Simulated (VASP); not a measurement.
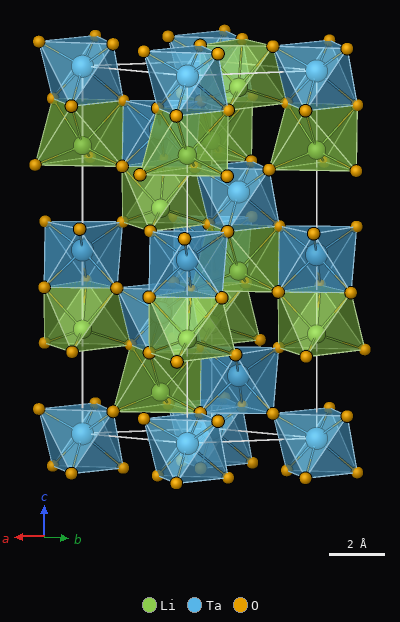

The structure as given in the input (polyhedral view of the cell 3 times as large as that of the calculation, set on its symmetry axes, seen at an oblique angle; polyhedra are completed across the faces of the cell).

# Run report: LiTaO3, geometry relaxation (part 1 of 3)

LiTaO3 (R3c, 10 atoms in the cell), computed with Kohn-Sham DFT of a periodic cell, LDA, VASP PAW LDA potentials, recommended, no spin polarisation (VASP 6.6.1).

The structure derives from an entry of the Crystallography Open Database.

## INCAR
```
SYSTEM = LiTaO3
PREC = Accurate
ENCUT = 600
EDIFF = 1E-7
ISMEAR = 0
SIGMA = 0.03
LREAL = .FALSE.
LASPH = .TRUE.
NELM = 80
ALGO = Normal
ISIF = 3
LWAVE = .FALSE.
LCHARG = .FALSE.
GGA = CA
IBRION = 2
NSW = 90
EDIFFG = -0.005
KPAR = 4
```

## KPOINTS
```
regular mesh
0
G
  6 6 6
  0 0 0
```

## POSCAR
```
LiTaO3                                  
1.0
    2.5378147263      1.4652080154      4.5557908076
   -2.5378147263      1.4652080154      4.5557908076
   -0.0000000000     -2.9304160307      4.5557908076
  Li              Ta              O             
     2     2     6
Direct
     0.2834092125543312    0.2834092125543312    0.2834092125543312
     0.7834092125543312    0.7834092125543312    0.7834092125543312
     0.9991232186135992    0.9991232186135992    0.9991232186135992
     0.4991232186135994    0.4991232186135994    0.4991232186135994
     0.1124445320575109    0.3719408535983018    0.7241821831762598
     0.7241821831762598    0.1124445320575109    0.3719408535983018
     0.3719408535983018    0.7241821831762598    0.1124445320575110
     0.2241821831762598    0.8719408535983015    0.6124445320575108
     0.8719408535983015    0.6124445320575108    0.2241821831762599
     0.6124445320575108    0.2241821831762599    0.8719408535983015
```

Machine: 4 threads of Intel Xeon @ 2.50GHz (Skylake/Cascade Lake), 64 GiB of memory available, shared host.

Launch command:
```bash
cat potpaw_LDA.64/Li_sv/POTCAR potpaw_LDA.64/Ta_pv/POTCAR potpaw_LDA.64/O/POTCAR > POTCAR
mpirun -np 4 vasp_std > vasp.out
```

## OSZICAR
```
N       E                     dE             d eps       ncg     rms          rms(c)
DAV:   1     0.636218698122E+03    0.63622E+03   -0.37989E+04  2432   0.197E+03
DAV:   2    -0.558479812651E+02   -0.69207E+03   -0.67080E+03  2970   0.513E+02
DAV:   3    -0.105878807472E+03   -0.50031E+02   -0.49773E+02  3298   0.134E+02
DAV:   4    -0.108352321902E+03   -0.24735E+01   -0.24708E+01  4152   0.241E+01
DAV:   5    -0.108543506629E+03   -0.19118E+00   -0.19117E+00  3216   0.371E+00    0.514E+01
DAV:   6    -0.924804590048E+02    0.16063E+02   -0.80653E+01  2674   0.528E+01    0.201E+01
DAV:   7    -0.921027596856E+02    0.37770E+00   -0.42913E+00  2824   0.115E+01    0.120E+01
DAV:   8    -0.919446357769E+02    0.15812E+00   -0.62196E-01  2948   0.524E+00    0.142E+00
DAV:   9    -0.919365374273E+02    0.80983E-02   -0.51831E-02  3194   0.142E+00    0.296E-01
DAV:  10    -0.919349246879E+02    0.16127E-02   -0.12503E-02  3022   0.739E-01    0.175E-01
DAV:  11    -0.919349019853E+02    0.22703E-04   -0.13156E-03  2740   0.241E-01    0.515E-02
DAV:  12    -0.919348967359E+02    0.52494E-05   -0.11892E-04  3308   0.694E-02    0.948E-03
DAV:  13    -0.919348959434E+02    0.79253E-06   -0.14690E-05  3228   0.228E-02    0.395E-03
DAV:  14    -0.919348959008E+02    0.42602E-07   -0.10931E-06  3220   0.627E-03    0.105E-03
DAV:  15    -0.919348959060E+02   -0.52369E-08   -0.85915E-08  1522   0.205E-03
   1 F= -.91934896E+02 E0= -.91934896E+02  d E =-.919349E+02
       N       E                     dE             d eps       ncg     rms          rms(c)
DAV:   1    -0.919350364065E+02   -0.14051E-03   -0.10839E-02  2444   0.729E-01    0.981E-02
DAV:   2    -0.919349498318E+02    0.86575E-04   -0.53030E-04  2606   0.137E-01    0.411E-02
DAV:   3    -0.919349303228E+02    0.19509E-04   -0.50298E-05  3032   0.502E-02    0.879E-03
DAV:   4    -0.919349294572E+02    0.86568E-06   -0.65239E-06  3046   0.158E-02    0.546E-03
DAV:   5    -0.919349293366E+02    0.12052E-06   -0.55773E-07  2620   0.476E-03    0.126E-03
DAV:   6    -0.919349293299E+02    0.67475E-08   -0.82272E-08  1260   0.186E-03
   2 F= -.91934929E+02 E0= -.91934929E+02  d E =-.334239E-04
       N       E                     dE             d eps       ncg     rms          rms(c)
DAV:   1    -0.919349307436E+02   -0.14070E-05   -0.97592E-05  2444   0.693E-02    0.937E-03
DAV:   2    -0.919349299597E+02    0.78390E-06   -0.47486E-06  2606   0.130E-02    0.392E-03
DAV:   3    -0.919349297773E+02    0.18243E-06   -0.44568E-07  2462   0.483E-03    0.799E-04
DAV:   4    -0.919349297714E+02    0.58726E-08   -0.71871E-08  1234   0.168E-03
   3 F= -.91934930E+02 E0= -.91934930E+02  d E =-.338654E-04
       N       E                     dE             d eps       ncg     rms          rms(c)
DAV:   1    -0.919349312123E+02   -0.14350E-05   -0.89426E-03  2432   0.608E-01    0.350E-02
DAV:   2    -0.919349461755E+02   -0.14963E-04   -0.23916E-04  2612   0.973E-02    0.215E-02
DAV:   3    -0.919349447854E+02    0.13901E-05   -0.66525E-06  3532   0.162E-02    0.101E-02
DAV:   4    -0.919349443995E+02    0.38584E-06   -0.14177E-06  2416   0.797E-03    0.107E-03
DAV:   5    -0.919349444035E+02   -0.39745E-08   -0.25205E-07  1546   0.317E-03
   4 F= -.91934944E+02 E0= -.91934944E+02  d E =-.146321E-04
       N       E                     dE             d eps       ncg     rms          rms(c)
DAV:   1    -0.919349444508E+02   -0.51277E-07   -0.32377E-04  2432   0.116E-01    0.678E-03
DAV:   2    -0.919349449917E+02   -0.54090E-06   -0.87321E-06  2612   0.186E-02    0.409E-03
DAV:   3    -0.919349449346E+02    0.57071E-07   -0.16772E-07  1850   0.303E-03
   5 F= -.91934945E+02 E0= -.91934945E+02  d E =-.151632E-04
       N       E                     dE             d eps       ncg     rms          rms(c)
DAV:   1    -0.919349429074E+02    0.20843E-05   -0.14314E-03  2432   0.259E-01    0.101E-02
DAV:   2    -0.919349506628E+02   -0.77554E-05   -0.93993E-05  2432   0.592E-02    0.496E-03
DAV:   3    -0.919349505237E+02    0.13908E-06   -0.16525E-06  3194   0.836E-03    0.252E-03
DAV:   4    -0.919349504564E+02    0.67333E-07   -0.22973E-07  1660   0.360E-03
   6 F= -.91934950E+02 E0= -.91934950E+02  d E =-.552176E-05
```

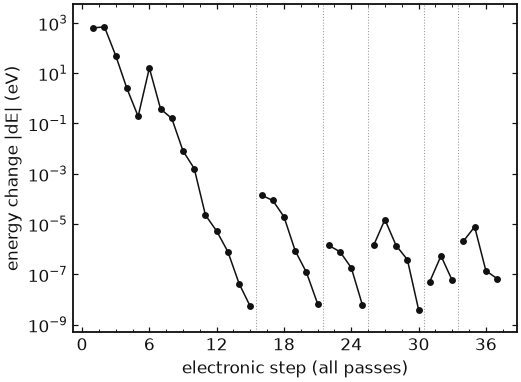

Convergence of the self-consistent field: energy change |dE| against the electronic step. Each stretch between dotted lines is the SCF of one geometry step of a relaxation. The 6 ionic steps take 3 to 15 electronic steps each. The density is held fixed in the first few steps, and dE rises again when its update begins.

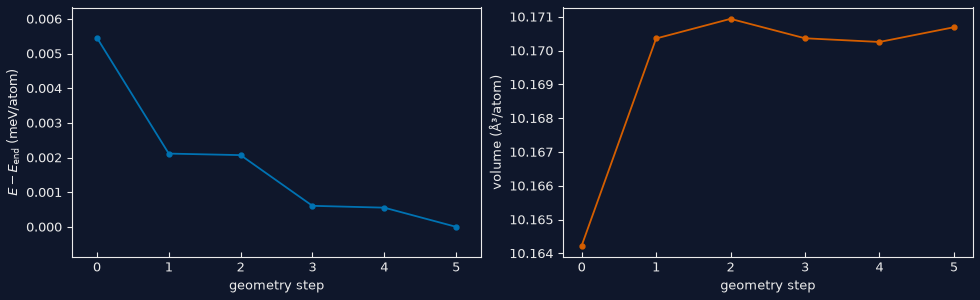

Progress of the relaxation, step by step (steps are counted from 0). No atom moves by more than 0.005 Å relative to the cell. Over 5 geometry steps the energy falls by next to nothing (0.0 meV per atom). Largest force component: 0.0087 eV/Å at the start, 0.0027 eV/Å at the end.

## Parts of OUTCAR
```
SYSTEM = LiTaO3
   PREC = Accurate
   ENCUT = 600
   EDIFF = 1E-7
   ISMEAR = 0
   LREAL = .FALSE.
   LASPH = .TRUE.
   NELM = 80
   ISIF = 3
   GGA = CA
   IBRION = 2
   NSW = 90
   EDIFFG = -0.005

 ion  position               nearest neighbor table
   1  0.283  0.283  0.283-  10 1.99   8 1.99   9 1.99   5 2.26   7 2.26   6 2.26   4 2.95   3 3.01
                             3 3.01   3 3.01
   2  0.783  0.783  0.783-   6 1.99   7 1.99   5 1.99   9 2.26   8 2.26  10 2.26   3 2.95   4 3.01
                             4 3.01   4 3.01
   3  0.999  0.999  0.999-   6 1.91   5 1.91   7 1.91   8 2.04   9 2.04  10 2.04   2 2.95   1 3.01
                             1 3.01   1 3.01
   4  0.499  0.499  0.499-  10 1.91   9 1.91   8 1.91   7 2.04   5 2.04   6 2.04   1 2.95   2 3.01
                             2 3.01   2 3.01
   5  0.112  0.372  0.724-   3 1.91   2 1.99   4 2.04   1 2.26
   6  0.724  0.112  0.372-   3 1.91   2 1.99   4 2.04   1 2.26
   7  0.372  0.724  0.112-   3 1.91   2 1.99   4 2.04   1 2.26
   8  0.224  0.872  0.612-   4 1.91   1 1.99   3 2.04   2 2.26
   9  0.872  0.612  0.224-   4 1.91   1 1.99   3 2.04   2 2.26
  10  0.612  0.224  0.872-   4 1.91   1 1.99   3 2.04   2 2.26

  LATTYP: Found a trigonal (rhomboedric) cell.
 ALAT       =     5.4168780673
 COS(alpha) =     0.5610129566

  Lattice vectors:

 A1 = (   2.5378147263,   1.4652080154,   4.5557908076)
 A2 = (  -2.5378147263,   1.4652080154,   4.5557908076)
 A3 = (   0.0000000000,  -2.9304160307,   4.5557908076)

Analysis of symmetry for initial positions (statically):
=====================================================================
 Subroutine PRICEL returns:
 Original cell was already a primitive cell.

 Routine SETGRP: Setting up the symmetry group for a
 trigonal (rhombohedral) supercell.

 Subroutine GETGRP returns: Found  6 space group operations
 (whereof  3 operations were pure point group operations)
 out of a pool of 12 trial point group operations.

The static configuration has the point symmetry C_3 .
 The point group associated with its full space group is C_3v.

Analysis of symmetry for dynamics (positions and initial velocities):
=====================================================================
 Subroutine PRICEL returns:
 Original cell was already a primitive cell.

 Routine SETGRP: Setting up the symmetry group for a
 trigonal (rhombohedral) supercell.

 Subroutine GETGRP returns: Found  6 space group operations
 (whereof  3 operations were pure point group operations)
 out of a pool of 12 trial point group operations.

The dynamic configuration has the point symmetry C_3 .
 The point group associated with its full space group is C_3v.

 Subroutine INISYM returns: Found  6 space group operations
 (whereof  3 operations are pure point group operations),
 and found     1 'primitive' translations

----------------------------------------------------------------------------------------

                                     Primitive cell

  volume of cell :     101.6422

  direct lattice vectors                    reciprocal lattice vectors
     2.537814726  1.465208015  4.555790808     0.197019899  0.113749491  0.073166953
    -2.537814726  1.465208015  4.555790808    -0.197019899  0.113749491  0.073166953
     0.000000000 -2.930416031  4.555790808     0.000000000 -0.227498983  0.073166953

  length of vectors
     5.416878067  5.416878067  5.416878067     0.238975292  0.238975292  0.238975292

  position of ions in fractional coordinates (direct lattice)
     0.283409213  0.283409213  0.283409213
     0.783409213  0.783409213  0.783409213
     0.999123219  0.999123219  0.999123219
     0.499123219  0.499123219  0.499123219
     0.112444532  0.371940854  0.724182183
     0.724182183  0.112444532  0.371940854
     0.371940854  0.724182183  0.112444532
     0.224182183  0.871940854  0.612444532
     0.871940854  0.612444532  0.224182183
     0.612444532  0.224182183  0.871940854

  ion indices of the primitive-cell ions
   primitive index   ion index
                 1           1
                 2           2
                 3           3
                 4           4
                 5           5
                 6           6
                 7           7
                 8           8
                 9           9
                10          10

----------------------------------------------------------------------------------------

 KPOINTS: regular mesh

Automatic generation of k-mesh.
 Grid dimensions read from file:
 generate k-points for:    6    6    6

 Generating k-lattice:

  Cartesian coordinates                     Fractional coordinates (reciprocal lattice)
     0.032836650  0.018958249  0.012194492     0.166666667 -0.000000000 -0.000000000
    -0.032836650  0.018958249  0.012194492    -0.000000000  0.166666667 -0.000000000
     0.000000000 -0.037916497  0.012194492     0.000000000  0.000000000  0.166666667

  Length of vectors
     0.039829215  0.039829215  0.039829215

  Shift w.r.t. Gamma in fractional coordinates (k-lattice)
     0.000000000  0.000000000  0.000000000

 Subroutine IBZKPT returns following result:
 ===========================================

 Found     32 irreducible k-points:

 Following reciprocal coordinates:
            Coordinates               Weight
  0.000000  0.000000  0.000000      1.000000
  0.166667  0.000000  0.000000      6.000000
  0.333333  0.000000  0.000000      6.000000
  0.500000  0.000000  0.000000      3.000000
  0.166667  0.166667  0.000000      6.000000
  0.333333  0.166667  0.000000     12.000000
  0.500000  0.166667  0.000000     12.000000
 -0.333333  0.166667 -0.000000     12.000000
 -0.166667  0.166667  0.000000      6.000000
  0.333333  0.333333  0.000000      6.000000
  0.500000  0.333333  0.000000     12.000000
 -0.333333  0.333333  0.000000      6.000000
  0.500000  0.500000  0.000000      3.000000
  0.166667  0.166667  0.166667      2.000000
  0.333333  0.166667  0.166667      6.000000
  0.500000  0.166667  0.166667      6.000000
 -0.333333  0.166667  0.166667      6.000000
 -0.166667  0.166667  0.166667      6.000000
  0.333333  0.333333  0.166667      6.000000
  0.500000  0.333333  0.166667     12.000000
 -0.333333  0.333333  0.166667     12.000000
 -0.166667  0.333333  0.166667     12.000000
  0.500000  0.500000  0.166667      6.000000
 -0.333333  0.500000  0.166667     12.000000
 [... further k-points ...]
   k-points           NKPTS =     32   k-points in BZ     NKDIM =     32   number of bands    NBANDS=     38
   number of dos      NEDOS =    301   number of ions     NIONS =     10
   total plane-waves  NPLWV = 110592
   dimension x,y,z NGX =    48 NGY =   48 NGZ =   48
   dimension x,y,z NGXF=    96 NGYF=   96 NGZF=   96
   ions per type =               2   2   6
   NGX,Y,Z   is equivalent  to a cutoff of  14.73, 14.73, 14.73 a.u.
   NGXF,Y,Z  is equivalent  to a cutoff of  29.46, 29.46, 29.46 a.u.
 SYSTEM =  LiTaO3
   PREC   = accura    normal or accurate (medium, high low for compatibility)
   ISTART =      0    job   : 0-new  1-cont  2-samecut
   ICHARG =      2    charge: 1-file 2-atom 10-const
   ISPIN  =      1    spin polarized calculation?
   LNONCOLLINEAR =      F non collinear calculations
   LSORBIT =      F    spin-orbit coupling
   LASPH  =      T    aspherical Exc in radial PAW
   ENCUT  =  600.0 eV  44.10 Ry    6.64 a.u.  10.82 10.82 10.82*2*pi/ulx,y,z
   NELM   =     80;   NELMIN=  2; NELMDL= -5     # of ELM steps
   EDIFF  = 0.1E-06   stopping-criterion for ELM
   LREAL  =      F    real-space projection
   EDIFFG = -.5E-02   stopping-criterion for IOM
   NSW    =     90    number of steps for IOM
   IBRION =      2    ionic relax: 0-MD 1-quasi-New 2-CG
   NFREE  =      1    steps in history (QN), initial steepest desc. (CG)
   ISIF   =      3    stress and relaxation
   ISYM   =      2    0-nonsym 1-usesym 2-fastsym
   POTIM  = 0.5000    time-step for ionic-motion
   TEBEG  =    0.0;   TEEND  =   0.0 temperature during run
   PSTRESS=    0.0 pullay stress
   NELECT =      64.0000    total number of electrons
   NUPDOWN=      -1.0000    fix difference up-down
   EMIN   =  10.00;   EMAX   =-10.00  energy-range for DOS
   EFERMI =   0.00;   METHOD = LEGACY
   ISMEAR =     0;   SIGMA  =   0.03  broadening in eV -4-tet -1-fermi 0-gaus
   EFERMI_NEDOS =   21; number of points for ismear=-14 and -15
   IALGO  =     38    algorithm
   IMIX   =      4    mixing-type and parameters
     AMIX     =   0.40;   BMIX     =  1.00
     AMIX_MAG =   1.60;   BMIX_MAG =  1.00
  volume/ion in A,a.u.               =      10.16        68.59
  Fermi-wavevector in a.u.,A,eV,Ry     =   1.403169  2.651606 26.788295  1.968884
  Thomas-Fermi vector in A             =   2.525858
   LORBIT       =      0    0 simple, 1 ext, 2 COOP (PROOUT), +10 PAW based schemes
   GGA     = CA    functional components
   LHFCALC =     F    Hartree Fock is set to
   AEXX    =    0.0000 exact exchange contribution
   IVDW    =     0    specifies the selected vdW correction
   LEPSILON=     F    determine dielectric tensor
   LRPA    =     F    only Hartree local field effects (RPA)
 conjugate gradient relaxation of ions
 non-spin polarized calculation
 Gauss-broadening in eV      SIGMA  =   0.03
  energy-cutoff  :      600.00
  volume of cell :      101.64
 maximum number of plane-waves:      3420
 NGX is ok and might be reduce to    48
   NGX = 21   NGY = 21   NGZ = 21
```

The LDA cell relaxation behind this (10 atoms in its input) took 3.1 min on 4 MPI ranks of Intel Xeon Platinum 8259CL (Skylake/Cascade Lake). The machine was shared with other jobs, which can slow a run.
